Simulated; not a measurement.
## Two runs on Ga₈N₇

System: Ga₈N₇ (defect cell, 15 atoms in the cell, total charge +1).
Method of run 1: DFT PBE, scalar-relativistic, plane waves, PAW, no spin polarisation.

The structure derives from a Materials Project entry. Text and figures count atoms from 1; the logs count them from 0 in places.

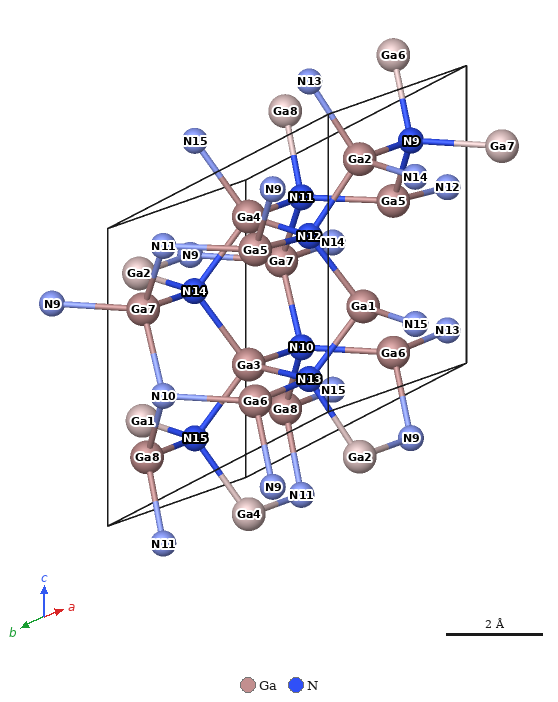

Figure 1. The starting structure (ball-and-stick view of the cell of the calculation, seen at an oblique angle; neighbours outside the cell are drawn fainter; atoms are numbered from 1 in the order of the input). An atom can appear more than once, as a periodic image. Near neighbours in the periodic cell (some may lie outside the picture): Ga has 3 N at 1.92 to 1.98 Å; Ga has 4 N at 1.95 to 1.98 Å; N has 4 Ga at 1.92 to 1.98 Å.

### Input file, run 1
```yaml
crystal:
  lattice:
    - [0.0, 0.0, 5.2431684095]
    - [3.2183708159, 5.5743817708, 0.0]
    - [-6.4367416318, -1.0e-10, 0.0]
  atoms:
    - { symbol: Ga, position: [0.5186865348, 0.1666666667, 0.3333333333] }
    - { symbol: Ga, position: [0.4900468379, 0.16491341, 0.832456705] }
    - { symbol: Ga, position: [0.4900468379, 0.667543295, 0.33508659] }
    - { symbol: Ga, position: [0.4900468379, 0.667543295, 0.832456705] }
    - { symbol: Ga, position: [1.0082200635, 0.3366474413, 0.6732948826] }
    - { symbol: Ga, position: [1.0082200635, 0.3366474413, 0.1633525587] }
    - { symbol: Ga, position: [0.9910269949, 0.8333333333, 0.6666666667] }
    - { symbol: Ga, position: [1.0082200635, 0.8267051174, 0.1633525587] }
    - { symbol: "N", position: [0.8679006732, 0.1693500298, 0.8346750149] }
    - { symbol: "N", position: [0.8679006732, 0.6653249851, 0.3306499702] }
    - { symbol: "N", position: [0.8679006732, 0.6653249851, 0.8346750149] }
    - { symbol: "N", position: [0.3846441345, 0.3270303802, 0.6540607604] }
    - { symbol: "N", position: [0.3846441345, 0.3270303802, 0.1729696198] }
    - { symbol: "N", position: [0.3619862063, 0.8333333333, 0.6666666667] }
    - { symbol: "N", position: [0.3846441345, 0.8459392396, 0.1729696198] }
  host:
    lattice:
      - [3.2183708159, 0.0, 0.0]
      - [-1.609185408, 2.7871908854, 0.0]
      - [0.0, 0.0, 5.2431684095]
    atoms:
      - { symbol: Ga, position: [0.6666666667, 0.3333333333, 0.4991348631] }
      - { symbol: Ga, position: [0.3333333333, 0.6666666667, 0.9991348631] }
      - { symbol: "N", position: [0.6666666667, 0.3333333333, 0.8758651369] }
      - { symbol: "N", position: [0.3333333333, 0.6666666667, 0.3758651369] }
total_charge: 1
basis:
  ecutwfc: 420
  xc_grid: 2
kpoints:
  mp_grid: { grid: [1, 1, 1], shift: [0.0, 0.0, 0.0] }
hamiltonian:
  xc: pbe
scf:
  occupations: { method: gaussian, width: 0.01 }
output:
  forces: true
  stress: false
  eigenvalues: true
  charged_corrections:
    defect_position: [0.87586514, 0.16666667, 0.33333333]
    epsilon: [[10.4928, 0.0, 0.0], [0.0, 10.4928, 0.0], [0.0, 0.0, 11.6882]]
relax:
  adjacent_minimum: "off"
  f_tol: 0.025
  max_steps: 45
```

Launched with:
```bash
dft run input.yaml --threads 4 --pin off --max-ram 10240MiB --backend cpu --events-out ev --progress --plain --runs-dir out
```

Hardware: 4 threads of AMD EPYC (Zen 5), 32 GiB of memory available, shared host.

### Output, shortened to warnings, some set-up lines, iterations and results (run 1)
```
Basis set: ecut = 420 eV, 3713 PW (Γ), exchange–correlation on 72×90×90 points (8 copies of the dense FFT grid, shifted against one another)
Symmetry: 6 space group operations
k-points: 1
Initial density: superposition of atomic densities (neutral atoms scaled as one to the charged cell's electrons: chi_scale 0, normalization atom), corrected by the library's trained network
[...]
SCF iter   1: F=—  HF=-32966.608329 eV  |F-HF|=—  |Δ(HF+E_count)|=         —  Δρ=3.85e-2  dr2=1.81e0  ethr=1.77e-3  ⟨swp⟩=6.0  Hψ=270  notcnv=0  defer=4
SCF iter   2: F=—  HF=-32966.052936 eV  |F-HF|=—  |Δ(HF+E_count)|=   5.55e-1  Δρ=1.52e-2  dr2=3.86e-1  ethr=1.31e-3  ⟨swp⟩=3.0  Hψ=171  notcnv=0  defer=10
SCF iter   3: F=—  HF=-32965.923229 eV  |F-HF|=—  |Δ(HF+E_count)|=   1.30e-1  Δρ=5.70e-3  dr2=6.66e-2  ethr=2.79e-4  ⟨swp⟩=2.0  Hψ=141  notcnv=0  defer=10
SCF iter   4: F=—  HF=-32965.904655 eV  |F-HF|=—  |Δ(HF+E_count)|=   1.86e-2  Δρ=2.40e-3  dr2=9.04e-3  ethr=4.82e-5  ⟨swp⟩=2.0  Hψ=164  notcnv=0  defer=10
SCF iter   5: F=—  HF=-32965.907385 eV  |F-HF|=—  |Δ(HF+E_count)|=   2.73e-3  Δρ=4.86e-4  dr2=4.50e-4  ethr=6.55e-6  ⟨swp⟩=3.0  Hψ=148  notcnv=0  defer=10
[... 57 lines ...]
SCF iter   4: F=—  HF=-32966.044947 eV  |F-HF|=—  |Δ(HF+E_count)|=   5.26e-5  Δρ=2.78e-5  dr2=1.71e-6  ethr=6.73e-9  ⟨swp⟩=2.0  Hψ=142  notcnv=0  defer=10
SCF iter   5: F=—  HF=-32966.044948 eV  |F-HF|=—  |Δ(HF+E_count)|=   6.20e-7  Δρ=1.79e-5  dr2=5.36e-7  ethr=1.24e-9  ⟨swp⟩=2.0  Hψ=142  notcnv=0  defer=10
SCF iter   6: F=-32966.044948 eV  HF=-32966.044948 eV  |F-HF|=7.33e-9  |Δ(HF+E_count)|=   2.41e-7  Δρ=3.75e-6  dr2=3.97e-8  ethr=7.25e-11  ⟨swp⟩=8.0  Hψ=406  notcnv=0
SCF 8 converged in 6 iterations: F = -32966.044948 eV  dr2 = 3.97e-8
relax step   8: F+E_penalty+E_count = -32966.04494766 eV  Δ(F+E_penalty+E_count) = -4.765e-4 eV  max|allowed force component| = 3.005e-3 eV/Å  Δτ_max = 0.0101 Å  (6 SCF …
SCF converged after 6 iterations
Free energy (F): -32966.044948 eV
Harris-Foulkes:  -32966.044948 eV  (|F-HF|=7.33e-9)
Internal energy: -32966.044948 eV  (E = F + TS)
E sigma→0 (E₀):  -32966.044948 eV
Fermi energy:    10.154249 eV
--- Per-component energies (eV) ---
  E_band       = -174.229389
  E_kinetic    = 1822.082955
  E_local      = -15903.149829  (includes V_loc(G=0)·N_el)
  E_nonlocal   = 3741.034526
  E_hartree    = 7309.668821
  E_xc         = -953.895972
  E_vxc        = -975.017166  (∫ρ·V_xc dr)
  E_paw        = -16833.611091  (= ΣΔE_a)
  E_vpaw       = -3478.519385  (= ΣTr[D̂ρ^β])
  E_aug_tail   = 0.000317  (compensation charges beyond the density's cutoff)
  E_ewald      = -12148.174675
  E_smearing   = -0.000000  (= −TS)
  E_closure    = -0.000000  (closes the sum)
  E_deformation_potential = 16.899384  (in the stress; not in F)
  Σ components = -32966.044948   (vs F -32966.044948, Δ=0.00e0)
--- Forces (eV/Å), atoms counted from 1 ---
  atom   1  Ga    -0.00000000     0.00000000    -0.00126015
  atom   2  Ga    -0.00000000     0.00096717    -0.00008295
  atom   3  Ga     0.00083760    -0.00048359    -0.00008295
  atom   4  Ga    -0.00083760    -0.00048359    -0.00008295
  atom   5  Ga    -0.00091087     0.00052589     0.00047298
  atom   6  Ga     0.00091087     0.00052589     0.00047298
  atom   7  Ga     0.00000000    -0.00000000     0.00003526
  atom   8  Ga     0.00000000    -0.00105178     0.00047298
  atom   9  N     -0.00000000     0.00300482    -0.00005507
  atom  10  N      0.00260225    -0.00150241    -0.00005507
  atom  11  N     -0.00260225    -0.00150241    -0.00005507
  atom  12  N     -0.00177113     0.00102256    -0.00056633
  atom  13  N      0.00177113     0.00102256    -0.00056633
  atom  14  N      0.00000000     0.00000000     0.00204824
  atom  15  N      0.00000000    -0.00204512    -0.00056633
  max |Σ_I F_I| component: 1.29e-4 eV/Å
--- Charged-cell corrections in eV (Makov–Payne, q = +1.000 e, ε = [10.493, 10.493, 11.688]) ---
  F (periodic)     = -32966.044948  (uncorrected; the corrections below are reported, never added to it)
  E_corr1          = +0.326756  (monopole, q²α_M/2ε̄L, of the cell on which ε is isotropic)
  F Makov-Payne    = -32965.718191  (F + E_corr1; no measured alignment; for a localised charge, not one spread in a band: unchecked)
  no potential alignment in this run, which stands beside a crystal: run the host's input off dft write-host-input, and read the two finished runs by dft place-levels (neither reads a slab, a wire or a sheet, whose cell leaves a vacuum)
--- Relaxed structure (8 steps of the walk, 6 accepted, 0 SCFs on fresh bases) ---
[...]
```

The input of run 2 differs as follows (lines with − go, lines with + come):
```diff
-    - { symbol: Ga, position: [0.5186865348, 0.1666666667, 0.3333333333] }
+    - { symbol: Ga, position: [0.5186865348, 0.1666666667, 0.3333333333], spin: 0.75 }
-    - { symbol: Ga, position: [1.0082200635, 0.3366474413, 0.6732948826] }
-    - { symbol: Ga, position: [1.0082200635, 0.3366474413, 0.1633525587] }
+    - { symbol: Ga, position: [1.0082200635, 0.3366474413, 0.6732948826], spin: 0.75 }
+    - { symbol: Ga, position: [1.0082200635, 0.3366474413, 0.1633525587], spin: 0.75 }
-    - { symbol: Ga, position: [1.0082200635, 0.8267051174, 0.1633525587] }
+    - { symbol: Ga, position: [1.0082200635, 0.8267051174, 0.1633525587], spin: 0.75 }
-total_charge: 1
+  populations: true
+magnetization:
+  spin_polarized: true
```

How does run 2 compare with run 1?

The total energies belong to different systems, so their difference says nothing on which is more stable or more accurate. The gap on the mesh goes from 2.83 to 0.41 eV. With spin allowed, the absolute moment of the cell comes to 1.09 μB. A charged cell is computed with a uniform neutralising background, so its energy and pressure depend on the cell and aren't those of a real crystal. The SCF takes 16 iterations over all geometry steps against 51. The two runs start from different initial densities, which also moves the count.

### Output, shortened to warnings, some set-up lines, iterations and results (run 2)
```
Basis set: ecut = 420 eV, 3713 PW (Γ), exchange–correlation on 72×90×90 points (8 copies of the dense FFT grid, shifted against one another)
Symmetry: 6 space group operations
k-points: 1
Initial density: superposition of atomic densities (chi_scale 0.1, normalization cell, long waves kept (reshape's long-wave potential 0.12 eV rms))
[...]
SCF iter   1: F=—  HF=-32958.695367 eV  |F-HF|=—  |Δ(HF+E_count)|=         —  Δρ=7.95e-2 (↑6.04e-2 ↓7.95e-2)  dr2=1.71e1  dr2_m=4.69e0  M=1.000 μB ∫|m|=1.068 μB  β_m=0.30  …
SCF iter   2: F=—  HF=-32955.512538 eV  |F-HF|=—  |Δ(HF+E_count)|=    3.18e0  Δρ=5.23e-2 (↑3.80e-2 ↓5.23e-2)  dr2=4.67e0  dr2_m=2.34e0  M=1.000 μB ∫|m|=1.076 μB  β_m=0.30  …
SCF iter   3: F=—  HF=-32954.626239 eV  |F-HF|=—  |Δ(HF+E_count)|=   8.86e-1  Δρ=3.23e-2 (↑2.61e-2 ↓3.23e-2)  dr2=7.08e-1  dr2_m=1.17e0  M=1.000 μB ∫|m|=1.084 μB  β_m=0.30  …
SCF iter   4: F=—  HF=-32954.594015 eV  |F-HF|=—  |Δ(HF+E_count)|=   3.22e-2  Δρ=1.91e-2 (↑1.91e-2 ↓1.80e-2)  dr2=3.57e-2  dr2_m=5.85e-1  M=1.000 μB ∫|m|=1.088 μB  β_m=0.30  …
SCF iter   5: F=—  HF=-32954.633842 eV  |F-HF|=—  |Δ(HF+E_count)|=   3.98e-2  Δρ=1.38e-2 (↑1.38e-2 ↓1.25e-2)  dr2=1.67e-2  dr2_m=2.92e-1  M=1.000 μB ∫|m|=1.094 μB  β_m=0.30  …
[... 10 lines ...]
SCF iter   2: F=—  HF=-32954.681124 eV  |F-HF|=—  |Δ(HF+E_count)|=   8.80e-8  Δρ=5.57e-6 (↑4.64e-6 ↓5.57e-6)  dr2=2.63e-7  dr2_m=8.47e-9  M=1.000 μB ∫|m|=1.122 μB  β_m=0.65  …
SCF iter   3: F=-32954.681124 eV  HF=-32954.681124 eV  |F-HF|=8.41e-9  |Δ(HF+E_count)|=   2.01e-7  Δρ=2.14e-6 (↑2.14e-6 ↓2.07e-6)  dr2=3.52e-8  dr2_m=6.75e-10  M=1.000 μB …
SCF iter   4: F=-32954.681124 eV  HF=-32954.681124 eV  |F-HF|=1.75e-9  |Δ(HF+E_count)|=   1.12e-8  Δρ=5.60e-7 (↑5.60e-7 ↓5.07e-7)  dr2=2.17e-9  dr2_m=1.53e-10  M=1.000 μB …
SCF 2 converged in 4 iterations: F = -32954.681124 eV  dr2 = 2.17e-9
relax step   2: F+E_penalty+E_count = -32954.68112425 eV  Δ(F+E_penalty+E_count) = -1.140e-7 eV  max|allowed force component| = 5.545e-3 eV/Å  Δτ_max = 0.0000 Å  (4 SCF …
SCF converged after 4 iterations
Magnetization: 1.0000 μB (70.0000 up, 69.0000 down)
Absolute magnetization: 1.0897 μB (∫|ρ↑−ρ↓|, with the PAW one-centre terms)
Spin contamination: 0.0018 ħ² per cell (⟨S²⟩ above its minimum at these occupations)
Per-site moments (μB) at R_I (Å): [(0.03571393748593966, 0.7924264145571192), (0.012648764599084891, 0.8111945002495404), (0.012648764599084934, 0.811194500249541), (0.012648764599084887, 0.811194500249541), (0.010961274202396754, 0.8144661714982496), (0.010961274202396721, 0.8144661714982496), …
Free energy (F): -32954.681124 eV
Harris-Foulkes:  -32954.681124 eV  (|F-HF|=1.75e-9)
Internal energy: -32954.681124 eV  (E = F + TS)
E sigma→0 (E₀):  -32954.681124 eV
Fermi energy:    11.334890 eV
--- Per-component energies (eV) ---
  E_band       = -168.261028
  E_kinetic    = 1839.307198
  E_local      = -15944.151778  (includes V_loc(G=0)·N_el)
  E_nonlocal   = 3742.476635
  E_hartree    = 7327.712475
  E_xc         = -967.231768
  E_vxc        = -992.147914  (∫ρ·V_xc dr)
  E_paw        = -16828.491634  (= ΣΔE_a)
  E_vpaw       = -3469.168485  (= ΣTr[D̂ρ^β])
  E_aug_tail   = 0.000228  (compensation charges beyond the density's cutoff)
  E_ewald      = -12124.302482
  E_smearing   = -0.000000  (= −TS)
  E_closure    = 0.000000  (closes the sum)
  Σ components = -32954.681124   (vs F -32954.681124, Δ=0.00e0)
--- Forces (eV/Å), atoms counted from 1 ---
  atom   1  Ga    -0.00000000    -0.00000000    -0.00554453
  atom   2  Ga     0.00000000    -0.00407218    -0.00331633
  atom   3  Ga    -0.00352661     0.00203609    -0.00331633
  atom   4  Ga     0.00352661     0.00203609    -0.00331633
  atom   5  Ga     0.00116466    -0.00067242     0.00473444
  atom   6  Ga    -0.00116466    -0.00067242     0.00473444
  atom   7  Ga     0.00000000     0.00000000     0.00527673
  atom   8  Ga    -0.00000000     0.00134483     0.00473444
  atom   9  N     -0.00000000     0.00446431     0.00051252
  atom  10  N      0.00386620    -0.00223215     0.00051252
  atom  11  N     -0.00386620    -0.00223215     0.00051252
  atom  12  N      0.00131457    -0.00075897    -0.00210130
  atom  13  N     -0.00131457    -0.00075897    -0.00210130
  atom  14  N      0.00000000     0.00000000     0.00078904
  atom  15  N     -0.00000000     0.00151793    -0.00210130
  max |Σ_I F_I| component: 9.25e-6 eV/Å
[...]
```

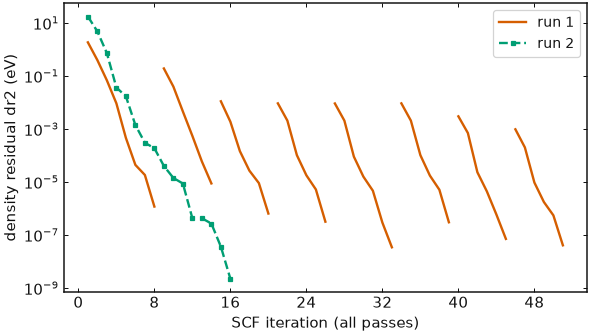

Figure 2. Convergence of the two runs: density residual dr2 against the SCF iteration. A break in a curve parts two SCF passes. Run 1 takes 51 iterations in all, and run 2 takes 16.

### The two runs side by side

| quantity | run 1 | run 2 |
| --- | --- | --- |
| outcome | converged | converged |
| free energy per atom (eV) | −2197.7363 | −2196.9787 |
| gap on the mesh (eV) | 2.83 | 0.41 |
| largest force (eV/Å) | 0.003 | 0.006 |
| SCF iterations | 51 | 16 |
| irreducible k-points | 1 | 1 |
| net moment of the cell (μB) | – | 1.00 |
| absolute moment of the cell (μB) | – | 1.09 |
| wall time (shared host) | 2.2 s | 1 s |

For both runs: The k-point mesh is coarse (a preliminary or cheap run), so energies and forces are approximate. The mesh needn't hold the band edges, so the true gap of this method can differ. For run 1: The cell is charged and computed with a neutralising background, so its energy and pressure depend on the cell and aren't those of a real crystal.
